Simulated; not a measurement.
TaF5

Input file:

```
crystal:
  lattice:
    - [5.2467097336, -7.7770666141, 0.1729725629]
    - [5.2467097336, 7.7770666141, 0.1729725629]
    - [-0.6317133016, 0.0, 5.7620253304]
  atoms:
    - { symbol: Ta, position: [0.8094408174, 0.1905591826, 0.5] }
    - { symbol: Ta, position: [0.2466464119, 0.2466464119, 0.2853331888] }
    - { symbol: Ta, position: [0.7533535881, 0.7533535881, 0.7146668112] }
    - { symbol: Ta, position: [0.1905591826, 0.8094408174, 0.5] }
    - { symbol: F, position: [0.5597177447, 0.737552493, 0.796193486] }
    - { symbol: F, position: [0.6974789034, 0.6974789034, 0.3983189894] }
    - { symbol: F, position: [0.737552493, 0.5597177447, 0.796193486] }
    - { symbol: F, position: [0.7943332393, 0.975408369, 0.6078578318] }
    - { symbol: F, position: [0.3025210966, 0.3025210966, 0.6016810106] }
    - { symbol: F, position: [0.262447507, 0.4402822553, 0.203806514] }
    - { symbol: F, position: [0.138211812, 0.138211812, 1.0142140009] }
    - { symbol: F, position: [0.2056667607, 0.024591631, 0.3921421682] }
    - { symbol: F, position: [0.3820916908, 0.8429999604, 0.390307752] }
    - { symbol: F, position: [0.736687331, 0.0791477367, 0.214204079] }
    - { symbol: F, position: [0.8429999604, 0.3820916908, 0.390307752] }
    - { symbol: F, position: [0.6179083092, 0.1570000396, 0.609692248] }
    - { symbol: F, position: [0.024591631, 0.2056667607, 0.3921421682] }
    - { symbol: F, position: [0.9208522633, 0.263312669, 0.785795921] }
    - { symbol: F, position: [0.975408369, 0.7943332393, 0.6078578318] }
    - { symbol: F, position: [0.1570000396, 0.6179083092, 0.609692248] }
    - { symbol: F, position: [0.861788188, 0.861788188, -0.0142140009] }
    - { symbol: F, position: [0.4402822553, 0.262447507, 0.203806514] }
    - { symbol: F, position: [0.0791477367, 0.736687331, 0.214204079] }
    - { symbol: F, position: [0.263312669, 0.9208522633, 0.785795921] }
basis:
  ecutwfc: 420
kpoints:
  mp_grid: { grid: [4, 4, 4] }
hamiltonian:
  xc: pbe
scf:
  occupations: { method: gaussian, width: 0.02 }
output:
  forces: true
  stress: true
  eigenvalues: true
  write_density: true
  write_potential: true
  elf: true
  volumetric_format: npy
relax:
  adjacent_minimum: "off"
  f_tol: 0.01
  max_steps: 80
  cell: { stress_tol: 0.05 }
```

Command:

```sh
dft run input.yaml --threads 4 --pin off --max-ram 10240MiB --backend cpu --events-out ev --progress --plain --runs-dir out
```

Below, planes, directions and counts refer to the conventional cell (a = 10.50 Å, b = 15.55 Å, c = 5.80 Å, α = 90.00°, β = 94.37°, γ = 90.00°).

The fields are those of the relaxed geometry.

Space group C2/m; a structure from a database of computed crystals, not necessarily the ambient phase; started from the database_12 prototype, which need not be the ambient phase.

The calculation used DFT PBE, scalar-relativistic, plane waves, PAW.

The density is the valence pseudo-density of a PAW calculation; it isn't the true density close to the nuclei.

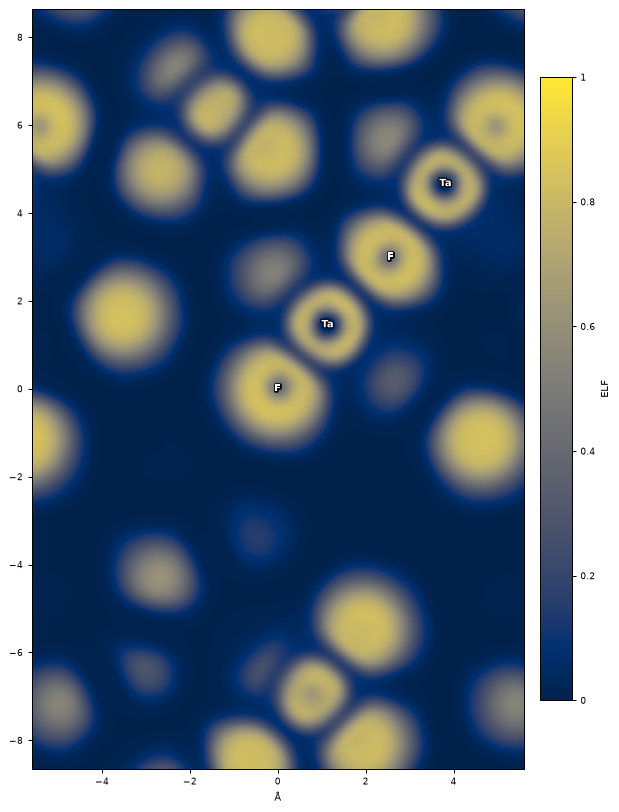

Figure 1. ELF on the (011) plane of the conventional cell.

Q: What does the map show?

A: Atoms in the plane: Ta and F.
Atoms just off the plane (Ta, 0.4 Å away and F, 0.3 Å away) can leave unmarked features too.
Ta–F (1.85 Å): the ELF peaks at about 0.75 in the valence shell of F, 0.5 Å from its nucleus, and drops to about 0.25 between the two atoms: no shared electron pair shows on this line.
Ta–F (2.09 Å): the ELF peaks at about 0.80 in the valence shell of F, 0.6 Å from its nucleus, and drops to about 0.15 between the two atoms; no shared electron pair shows on this line.
The features right at Ta lie inside the PAW spheres, where the map follows smoothed inner orbitals and isn't to be read closely.

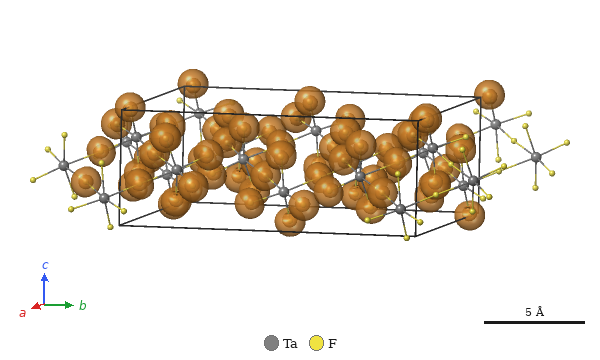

Figure 2. Isosurface of the electron localisation function at 0.75 (orange), seen slightly off an axis. Core shells and regions of very low density are left out. Sticks mark near contacts.

Q: Where are the electrons localised?

A: At this value the surface marks out 40 regions wrapped around F (the valence shell of each), counted in one cell of 48 atoms. Regions shared between cells count once.

Q: Does the calculation make it a metal, or give it a gap?

A: It is gapped, with a Kohn–Sham gap of 5.8 eV on the k-point mesh, an upper bound to the gap of this method.

The PBE cell relaxation behind this (24 atoms in its input) took 35 s on 4 threads of Intel Xeon 6975P-C (Granite Rapids), with a peak memory of 1.9 GiB. The host was shared, and the program was a development build.
